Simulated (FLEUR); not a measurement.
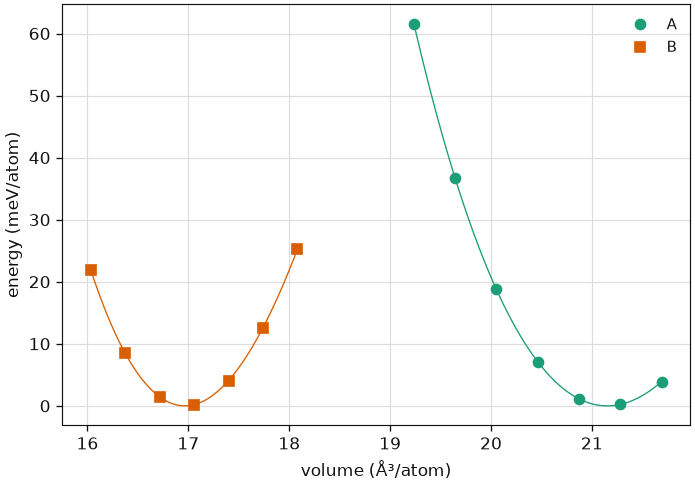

The figure compares two calculations of the energy against volume, each curve from its own zero. The first is for TiTe, space group P6_3/mmc (No. 194).

The cell holds 4 atoms.

Computed with FLEUR MaX-R8.1 (later development tree): all-electron LAPW DFT, no spin polarisation; energies at scaled volumes of the given cell, shape and fractions fixed, counted from the fit's minimum, third-order Birch-Murnaghan fit. Level: PBEsol.

- k mesh: 8×8×4
- occupations: Fermi–Dirac
- smearing width: 0.05 eV
- potentials: all electron
- program settings: basis FLAPW, kmax 4.34 1/bohr

In the second, Te is replaced by Se on all its sites, which gives TiSe in the same structure.

### Which of A and B is the second calculation, and what did the change do?

B. The equilibrium volume falls from 21.15 to 16.96 Å³/atom (−20 %) and the bulk modulus rises from 95.7 to 123.7 GPa (+29 %).

For both, limits of the calculation: the atomic fractions, and in a volume scan the shape, are frozen while scaling, which makes layered, chain and framework solids too stiff.

V0 and the bulk modulus come from third-order Birch–Murnaghan fits.
